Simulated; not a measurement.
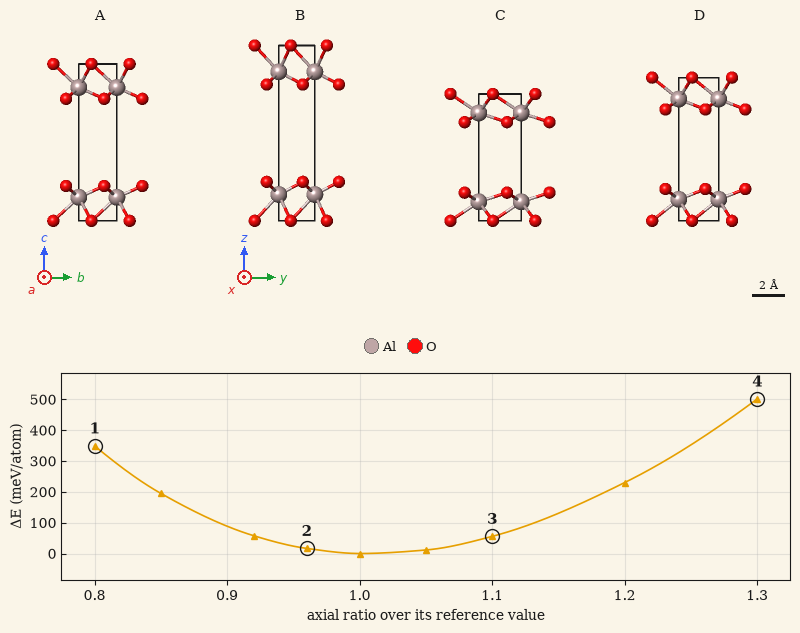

Energy scan for solid Al2O3 (P-6m2), in which the ratio of the cell's length along z to its lengths across, counted as 1 for the reference, is changed at fixed volume (a c/a path), with the atoms kept at their fractional coordinates. x, y and z are the Cartesian axes of the input. The frames are shuffled; the numbered points of the plot belong to them. The picture is a ball-and-stick view of the cell of the calculation, repeated 1 × 1 × 1 with one cell outlined, seen along the a axis.

All numbers below come from DFT r2SCAN, scalar-relativistic, plane waves, PAW. Settings: plane-wave cutoff 500 eV; k-point mesh 12 × 12 × 4; occupations gaussian; smearing width 0.05 eV; no spin polarisation. Energies (free energies at the smearing named) are counted from the cell as listed in its source, which wasn't relaxed.

### Match the frames to the points.

Point 1 is frame C (the relative ratio 0.80, 349 meV/atom); 2 is frame D (the relative ratio 0.96, 17 meV/atom); 3 is frame A (the relative ratio 1.10, 56 meV/atom); 4 is frame B (the relative ratio 1.30, 501 meV/atom). The lowest computed point lies at the relative ratio 1.00 (0 meV/atom). At the ends of the scan the energy is 349 meV/atom (0.80) and 501 meV/atom (1.30). The unrelaxed reference is under a pressure of −4.5 GPa. The distortion keeps the space group P-6m2. At the relative ratio 1.30 the cell of the drawing goes a 2.884 → 2.643 Å, b 2.884 → 2.643 Å, c 9.337 → 11.121 Å.

Limits of the set-up: without a dispersion correction the spacing of layers or molecules that only dispersion holds together is unreliable.

Timing: 9 of the runs behind this (r2SCAN single point; inputs of 5 atoms) took 13 to 21 s of wall time each (median 16 s), on one thread of virtual AMD Turin (Zen 5). Launch command: `dft run input.yaml --threads 1 --pin off --max-ram 2560MiB --backend cpu --events-out ev --progress --plain --runs-dir out`. The hosts were shared, and the program was a development build.
